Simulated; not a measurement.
**A Fermi-surface study of SrPb (space group Cmcm, No. 63)**

Input file:

```yaml
crystal:
  lattice:
    - [2.509, -6.115, 0.0]
    - [2.509, 6.115, 0.0]
    - [0.0, 0.0, 4.648]
  atoms:
    - { symbol: Sr, position: [0.868, 0.132, 0.75] }
    - { symbol: Sr, position: [0.132, 0.868, 0.25] }
    - { symbol: Pb, position: [0.578, 0.422, 0.75] }
    - { symbol: Pb, position: [0.422, 0.578, 0.25] }
basis:
  ecutwfc: 420
kpoints:
  mp_grid: { grid: [8, 8, 8] }
hamiltonian:
  xc: pbe
scf:
  occupations: { method: gaussian, width: 0.05 }
output:
  forces: true
  eigenvalues: true
  eigenstates:
    nscf_kmesh: { grid: [10, 10, 10] }
    top_band: c12
    de_dk: true
    localisation: true
  stress: true
checkpoint:
  write: ck
  compress: false
  write_wavefunctions: false
  write_every: 100000
magnetization:
  noncollinear: true
  spin_orbit: true
```

Launched as:

```sh
dft run input.yaml --threads 1 --pin off --max-ram 3072MiB --backend cpu --events-out ev --progress --plain --runs-dir out
```

All numbers here come from an electronic-structure code, DFT PBE, spin-orbit coupling, plane waves, PAW; levels and slopes on a k mesh at the converged density. Non-magnetic. With an inversion centre and no moment every band is doubly degenerate; a pair is shown and named once. The levels come from a k mesh of 10×10×10 points. The geometry was not relaxed (largest force 0.8 eV/Å).

## 1. The sheets

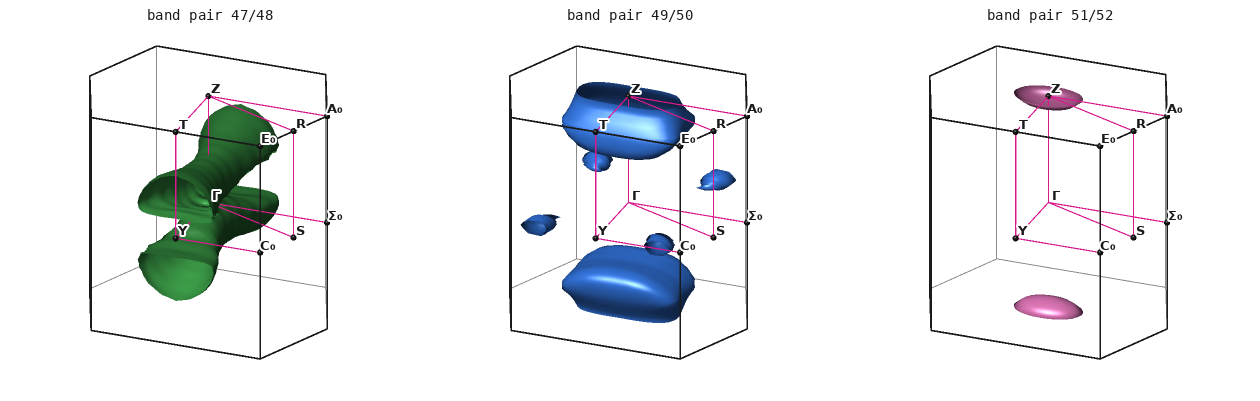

Computed Fermi surface of this crystal. Each panel holds one band. The brighter face of a sheet looks towards empty states.

**Describe the Fermi surface sheet by sheet.**

Three doubly degenerate bands cross the Fermi level; this is a three-dimensional metal.

Band pair 47/48: two open hole tubes parallel to Γ–Y.
Band pair 49/50: one electron pocket centred at Z (8.4 % of the zone) and two electron pockets on the Y–C₀ line, no more than about three mesh steps wide (each 0.24 % of the zone).
Band pair 51/52: one electron pocket centred at Z, no more than about three mesh steps wide (0.42 % of the zone).
A pocket cut by a face of the zone is counted once with the part on the opposite face.

## 2. Speeds

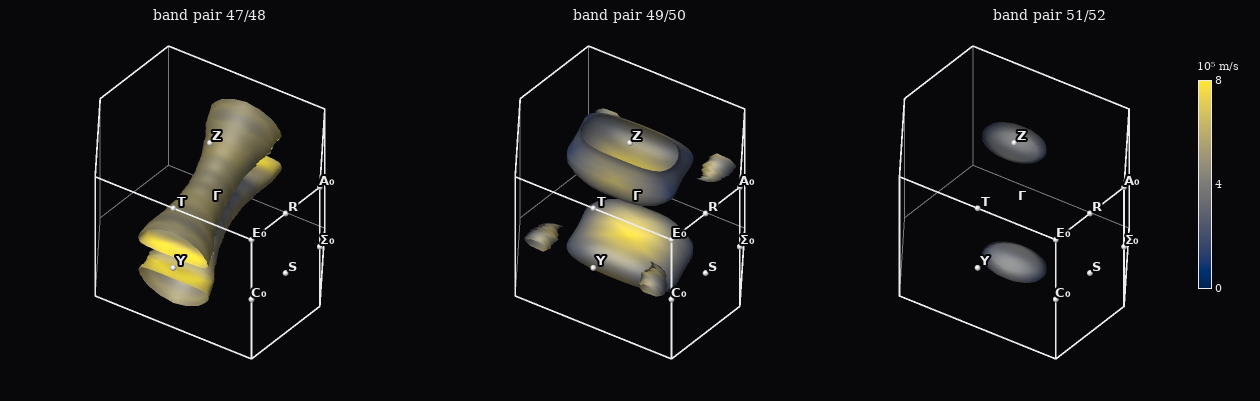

Fermi surface of this crystal, coloured by the Fermi speed.

**How fast are the electrons on each sheet?**

Band pair 47/48: 2.7 to 6.7 × 10⁵ m/s over most of the sheet, 5.0 × 10⁵ m/s on average over states. Band pair 49/50: 2.4 to 7.4 × 10⁵ m/s over most of the sheet, 3.8 × 10⁵ m/s on average over states. Band pair 51/52: 2.2 to 4.0 × 10⁵ m/s over most of the sheet, 3.4 × 10⁵ m/s on average over states.

**Which of these bands adds most to the density of states at the Fermi level?**

Band pair 49/50, with 0.91 of 1.7 states/eV per cell.

## 3. Cuts and bands

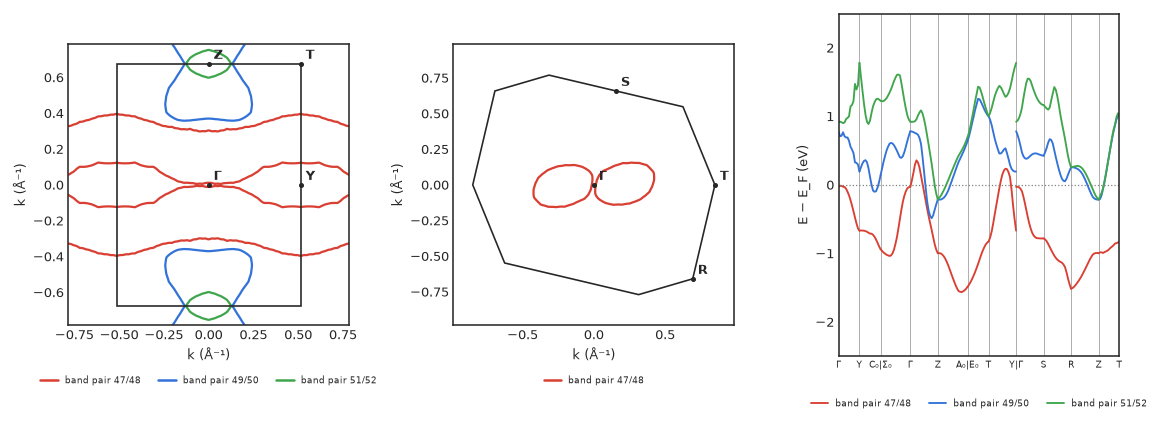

This crystal: cuts through the Fermi surface in the plane through Γ, Y and T and the plane through Γ, T and S, and the bands that cross the Fermi level.

**Give each band's level at the labelled points, in eV from the Fermi level.**

```
           band      Γ      Y      T      Z      S      R
band pair 47/48  −0.03  −0.67  −0.82  −1.00  −0.78  −1.52
band pair 49/50  +0.78  +0.19  +1.00  −0.21  +0.43  +0.26
band pair 51/52  +0.92  +1.78  +1.00  −0.21  +1.16  +0.26
```

Negative values are filled states.

The mesh is coarse (steps of 0.14 Å⁻¹). Necks and pockets thinner than about two mesh steps aren't resolved, so separate pockets may in truth be joined.

The run (self-consistency and the dense mesh) took 13 min on 1 thread of Arm Neoverse V1, on a shared host, peak memory 1.5 GiB.
